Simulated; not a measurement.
# Single-point calculation, with input and output: Ti$_{16}$ClO$_{31}$ (charge +1) (part 3 of 3)

Ti$_{16}$ClO$_{31}$ (defect cell, 48 atoms in the cell, total charge +1); DFT PBE, scalar-relativistic, plane waves, PAW, spin-polarised; cutoff 420 eV, 2×2×2 k-mesh, Gaussian smearing of 0.05 eV, collinear spins. The structure derives from a Materials Project entry.

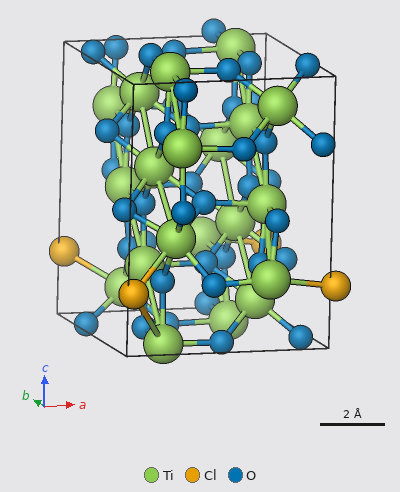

**Figure 1.** The structure (ball-and-stick view of the cell of the calculation, seen slightly off an axis). An atom can appear more than once, as a periodic image.

### Log, continued
```
--- Löwdin populations: 48 sites ---
  site symbol       q [e]    m [muB]
     0     Ti     10.6128    -0.0000
     1     Ti     10.6160    -0.0000
     2     Ti     10.6995    -0.0000
     3     Ti     10.6062    -0.0000
     4     Ti     10.6994    -0.0000
     5     Ti     10.6129    -0.0000
     6     Ti     10.6061    -0.0000
     7     Ti     10.6160    -0.0000
     8     Ti     10.7265    -0.0000
     9     Ti     10.6179    -0.0000
    10     Ti     10.6174    -0.0000
    11     Ti     10.6160    -0.0000
    12     Ti     10.6089    -0.0000
    13     Ti     10.6126    -0.0000
    14     Ti     10.6126    -0.0000
    15     Ti     10.6105    -0.0000
    16     Cl      7.1239     0.0000
    17      O      6.6293     0.0000
    18      O      6.6299     0.0000
    19      O      6.6009     0.0000
    20      O      6.6369     0.0000
    21      O      6.6255     0.0000
    22      O      6.6430     0.0000
    23      O      6.6282     0.0000
    24      O      6.6141     0.0000
    25      O      6.6409     0.0000
    26      O      6.6309     0.0000
    27      O      6.6142     0.0000
    28      O      6.6462     0.0000
    29      O      6.6381    -0.0000
    30      O      6.6423     0.0000
    31      O      6.6304     0.0000
    32      O      6.6255     0.0000
    33      O      6.6282     0.0000
    34      O      6.6371     0.0000
    35      O      6.6430     0.0000
    36      O      6.6379     0.0000
    37      O      6.6302     0.0000
    38      O      6.6459     0.0000
    39      O      6.6421     0.0000
    40      O      6.6418     0.0000
    41      O      6.5882     0.0000
    42      O      6.5883     0.0000
    43      O      6.6455     0.0000
    44      O      6.6479     0.0000
    45      O      6.5985    -0.0000
    46      O      6.6125     0.0000
    47      O      6.6484     0.0000
  spilling = 0.003315 (of n_electrons = 384.000000)
--- Bader charges: 48 sites ---
  site symbol  charge [e]  shift [e]    m [muB]
     0     Ti      2.2899     0.0037     0.0000
     1     Ti      2.2781     0.0035     0.0000
     2     Ti      2.2283     0.0051     0.0000
     3     Ti      2.2894     0.0035     0.0000
     4     Ti      2.2283     0.0051     0.0000
     5     Ti      2.2898     0.0037     0.0000
     6     Ti      2.2894     0.0035     0.0000
     7     Ti      2.2780     0.0035     0.0000
     8     Ti      2.2078     0.0054     0.0000
     9     Ti      2.2846     0.0039     0.0000
    10     Ti      2.2851     0.0039     0.0000
    11     Ti      2.2845     0.0040     0.0000
    12     Ti      2.2860     0.0035     0.0000
    13     Ti      2.2929     0.0037     0.0000
    14     Ti      2.2929     0.0037     0.0000
    15     Ti      2.2951     0.0039     0.0000
    16     Cl     -0.5610     0.0001     0.0000
    17      O     -1.1196     0.0020     0.0000
    18      O     -1.1202     0.0019     0.0000
    19      O     -1.1143     0.0023     0.0000
    20      O     -1.1302     0.0021     0.0000
    21      O     -1.1059     0.0022     0.0000
    22      O     -1.1369     0.0018     0.0000
    23      O     -1.1155     0.0019     0.0000
    24      O     -1.1234     0.0021     0.0000
    25      O     -1.1298     0.0019     0.0000
    26      O     -1.1290     0.0019     0.0000
    27      O     -1.1235     0.0021     0.0000
    28      O     -1.1236     0.0017     0.0000
    29      O     -1.1305     0.0017     0.0000
    30      O     -1.1333     0.0019     0.0000
    31      O     -1.1234     0.0019     0.0000
    32      O     -1.1060     0.0022     0.0000
    33      O     -1.1156     0.0019     0.0000
    34      O     -1.1304     0.0021     0.0000
    35      O     -1.1369     0.0018     0.0000
    36      O     -1.1301     0.0017     0.0000
    37      O     -1.1232     0.0019     0.0000
    38      O     -1.1234     0.0017     0.0000
    39      O     -1.1332     0.0020     0.0000
    40      O     -1.1313     0.0019     0.0000
    41      O     -1.1013     0.0030     0.0000
    42      O     -1.1014     0.0030     0.0000
    43      O     -1.1273     0.0018     0.0000
    44      O     -1.1392     0.0017     0.0000
    45      O     -1.1114     0.0023     0.0000
    46      O     -1.1296     0.0032     0.0000
    47      O     -1.1397     0.0017     0.0000
  estimated error of the sums over rays = 5.6e-4 e
```

### Summary

| quantity | value |
| --- | --- |
| outcome | converged |
| electrons treated | 384 |
| free energy | −58740.1034 eV |
| Fermi energy | 9.715 eV |
| gap on the k-point mesh | 1.61 eV |
| net moment of the cell | 0.00 μB |
| integrated absolute moment | 0.00 μB |
| largest force (length of the vector) | 0.808 eV/Å |
| hardware | 4 threads of Arm Neoverse V2, 24 GiB of memory available, shared host |
| wall time | 7.2 min (CPU time 29 min) |
| peak memory | 4.1 GiB |

Warnings of the run: starting moments were lost or changed. The cell is charged and computed with a neutralising background, so its energy and pressure depend on the cell and aren't those of a real crystal.
